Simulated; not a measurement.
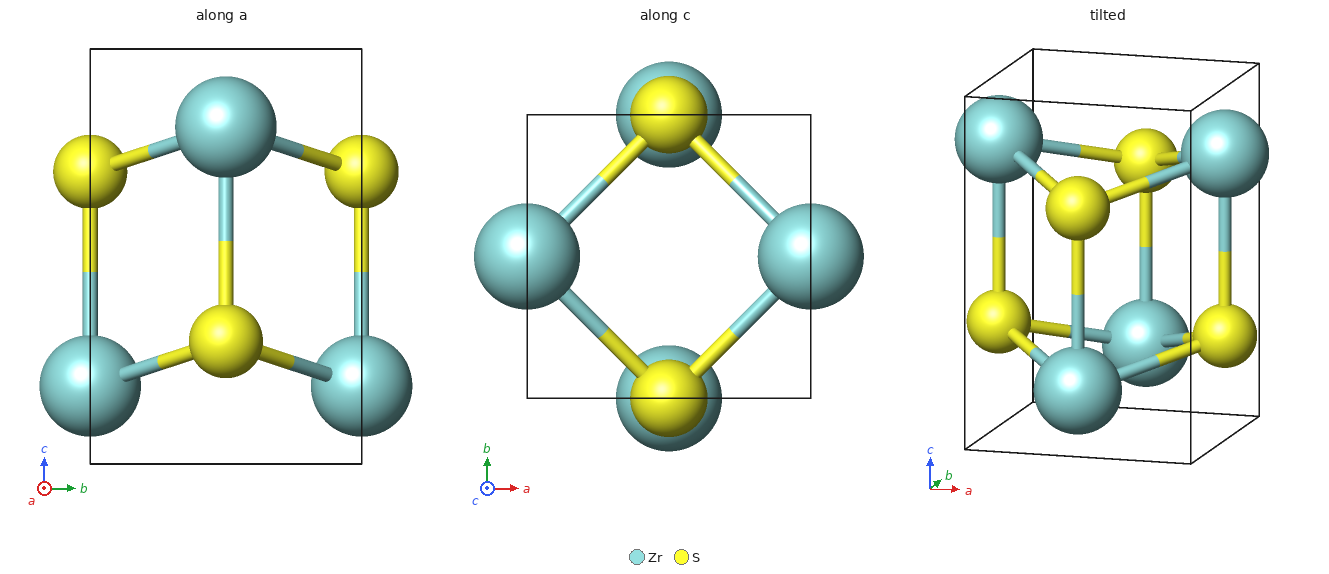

The image is a ball-and-stick drawing of a crystal, viewed along the a axis, along the c axis and slightly off an axis. Atoms at the boundary of the conventional unit cell (the box) are drawn once for each face, edge or corner they touch.

Lattice: a = 3.610 Å, b = 3.610 Å, c = 5.521 Å, α = 90.00°, β = 90.00°, γ = 90.00°.

Sticks mark S–Zr up to 3.30 Å (cut-off distances).

> Formula?

ZrS. The cell holds 2 Zr, 2 S, counting shared atoms by their share.

> What space-group symmetry does the structure have?

P4/nmm (No. 129), with Zr on 2c and S on 2c.

> Describe the connectivity.

The bonds build a three-dimensional framework.

Origin of the cell: a structure listed in the Materials Project. Relaxation method: DFT PBE, scalar-relativistic, plane waves, PAW.

Cost: the PBE cell relaxation behind this (4 atoms in its input) took 80 s on one thread of Intel Xeon Platinum 8488C (Sapphire Rapids). The host was shared, and the program was a development build.
